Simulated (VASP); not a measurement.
**GaAs: 7 runs along one coordinate**

System: GaAs (F-43m, 2 atoms in the cell).
Method: Kohn-Sham DFT of a periodic cell, r2SCAN, VASP PAW PBE potentials, recommended, no spin polarisation (VASP 6.6.1).

The 7 runs differ only in the geometry, by an even scaling of the cell at fixed fractional positions. The structure derives from an entry of the Crystallography Open Database.

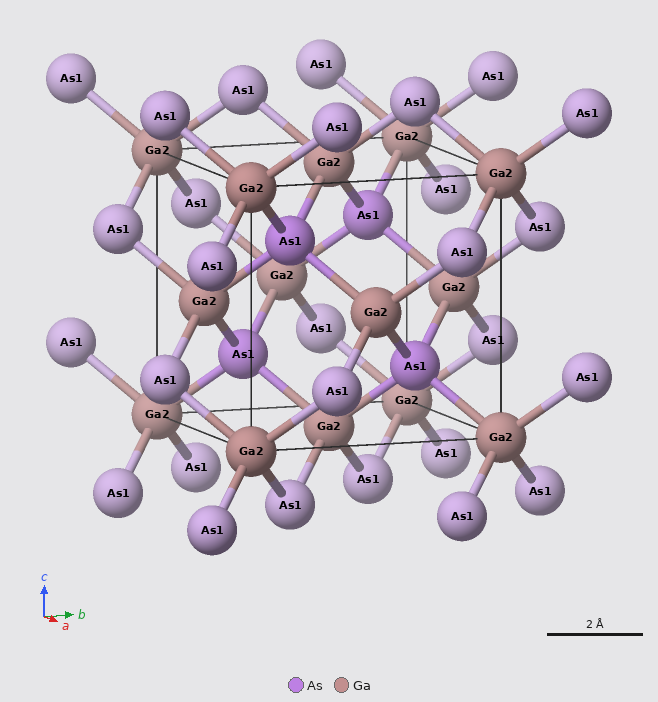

Figure 1. The structure of run 4 (ball-and-stick view of the cell 4 times as large as that of the calculation, set on its symmetry axes, seen slightly off an axis; neighbours outside the cell are drawn fainter; atoms are numbered from 1 in the order of the input).

## INCAR of run 4
```
SYSTEM = GaAs
PREC = Accurate ; ENCUT = 520
EDIFF = 1E-6 ; ISMEAR = -1
SIGMA = 0.05 ; LREAL = .False.
LASPH = .True. ; NELM = 60
ALGO = Normal ; ISIF = 2
LWAVE = .False. ; LCHARG = .True.
METAGGA = R2SCAN ; LMIXTAU = .True.
LELF = .True. ; LVHAR = .True.
```

## KPOINTS of run 4
```
Automatic mesh
0
Gamma
  8 8 8
  0 0 0
```

## POSCAR of run 4
```
GaAs
1.0
    0.0000000000      2.8268500000      2.8268500000
    2.8268500000      0.0000000000      2.8268500000
    2.8268500000      2.8268500000      0.0000000000
As Ga
1 1
Direct
    0.7500000000      0.7500000000      0.7500000000
    0.0000000000      0.0000000000      0.0000000000
```

Command:
```bash
cat potpaw_PBE.64/As/POTCAR potpaw_PBE.64/Ga_d/POTCAR > POTCAR
mpirun -np 1 vasp_std > vasp.out
```

Lattice vectors (Å) and fractional positions of run 4:
```
   0.000000    2.826850    2.826850
   2.826850    0.000000    2.826850
   2.826850    2.826850    0.000000
As  0.750000  0.750000  0.750000
Ga  0.000000  0.000000  0.000000
```

Run 2 has the same physical settings and fractional positions; its lattice vectors (Å) are:
```
   0.000000    2.788645    2.788645
   2.788645    0.000000    2.788645
   2.788645    2.788645    0.000000
```

## Results, with one run withheld

```tsv
run	volume per atom (Å³)	free energy per atom, from the lowest run given (meV)	pressure (GPa)	gap on the mesh (eV)
1	21.234	26.46	5.98	1.50
2	21.686	?	?	?
3	22.138	3.88	2.21	1.16
4	22.590	0.00	0.61	1.00
5	23.041	0.38	−0.82	0.84
6	23.493	4.58	−2.09	0.68
7	23.945	12.18	−3.24	0.53
```

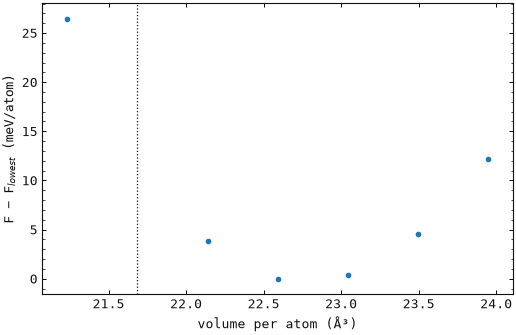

Figure 2. Free energy per atom of the runs given; the dotted line marks run 2.

Fit the runs given and predict run 2.

A cubic polynomial in V^(−2/3) (the Birch–Murnaghan form), fitted to the 6 runs given, misses them by at most 0.01 meV per atom. With x = V^(−2/3) − 0.12469 Å⁻², it reads F = −0.29293 + 323.77 x + 7.5123e+05 x² + 1.7042e+06 x³ (meV per atom). At run 2 it gives 12.51 meV per atom, and the run itself gives 12.52. The slope of the fit gives a pressure −dF/dV of 3.97 GPa there, and the run prints 3.99 GPa. The fit has its minimum at 22.771 Å³ per atom, where V d²F/dV² gives 72.7 GPa: the bulk modulus at this level, since symmetry fixes the shape and the positions. The gap on the mesh goes, without turning, from 1.50 eV in run 1 to 0.53 eV in run 7; run 2 has 1.33 eV. These are gaps of this functional on this mesh, which can miss the band edges; they aren't the measured gap.

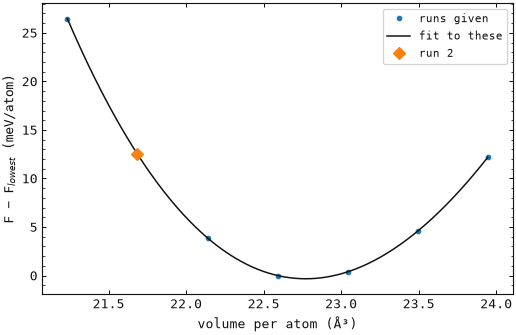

Figure 3. The fit and the withheld run.

## OSZICAR and lines of OUTCAR (run 2)
```
N       E                     dE             d eps       ncg     rms          rms(c)
DAV:   1     0.656747345311E+02    0.65675E+02   -0.96080E+03   754   0.199E+03
DAV:   2    -0.222120219287E+02   -0.87887E+02   -0.84929E+02   804   0.353E+02
DAV:   3    -0.289851078332E+02   -0.67731E+01   -0.67423E+01   949   0.801E+01
DAV:   4    -0.290899567773E+02   -0.10485E+00   -0.10480E+00   870   0.113E+01
DAV:   5    -0.290918570054E+02   -0.19002E-02   -0.19001E-02   904   0.135E+00    0.332E+00
DAV:   6    -0.269782262752E+02    0.21136E+01   -0.60329E-01   933   0.179E+01    0.201E+00
DAV:   7    -0.271043502646E+02   -0.12612E+00   -0.35286E-01   849   0.792E+00    0.941E-01
DAV:   8    -0.269996302933E+02    0.10472E+00   -0.12390E-01   789   0.520E+00    0.406E-01
DAV:   9    -0.269503685855E+02    0.49262E-01   -0.22928E-01   789   0.472E+00    0.205E-01
DAV:  10    -0.269406680715E+02    0.97005E-02   -0.79104E-02   754   0.282E+00    0.746E-02
DAV:  11    -0.270237251776E+02   -0.83057E-01   -0.46842E-02   789   0.205E+00    0.591E-02
DAV:  12    -0.270248671242E+02   -0.11419E-02   -0.10944E-03   964   0.310E-01    0.313E-02
DAV:  13    -0.270268805879E+02   -0.20135E-02   -0.48048E-04   769   0.246E-01    0.134E-02
DAV:  14    -0.270274268575E+02   -0.54627E-03   -0.38802E-04   779   0.279E-01    0.322E-03
DAV:  15    -0.270275248167E+02   -0.97959E-04   -0.12231E-04   779   0.138E-01    0.780E-03
DAV:  16    -0.270275389139E+02   -0.14097E-04   -0.22492E-06   979   0.161E-02    0.556E-03
DAV:  17    -0.270275530913E+02   -0.14177E-04   -0.26375E-06   764   0.202E-02    0.190E-03
DAV:  18    -0.270275580286E+02   -0.49373E-05   -0.19987E-06   766   0.154E-02    0.520E-04
DAV:  19    -0.270275581233E+02   -0.94680E-07   -0.13694E-07   387   0.391E-03
   1 F= -.27027558E+02 E0= -.27027558E+02  d E =-.186661E-07
[... from OUTCAR:]
  free energy    TOTEN  =       -27.02755812 eV
  energy without entropy =      -27.02755810  energy(sigma->0) =      -27.02755811
 E-fermi :   4.7631     XC(G=0): -10.4531     alpha+bet :-10.1426
  free  energy   TOTEN  =       -27.0275581233 eV
  energy  without entropy=      -27.0275581046  energy(sigma->0) =      -27.02755811
```

Wall-clock times with 2 atoms in the input: r2SCAN equation of state (6 runs), 90 s to 2.7 min each; r2SCAN single point, 1.8 min. They ran on one MPI rank of Intel Xeon Platinum 8259CL (Skylake/Cascade Lake). Each time covers all that its run computed. The hosts were shared, so the times are rough.
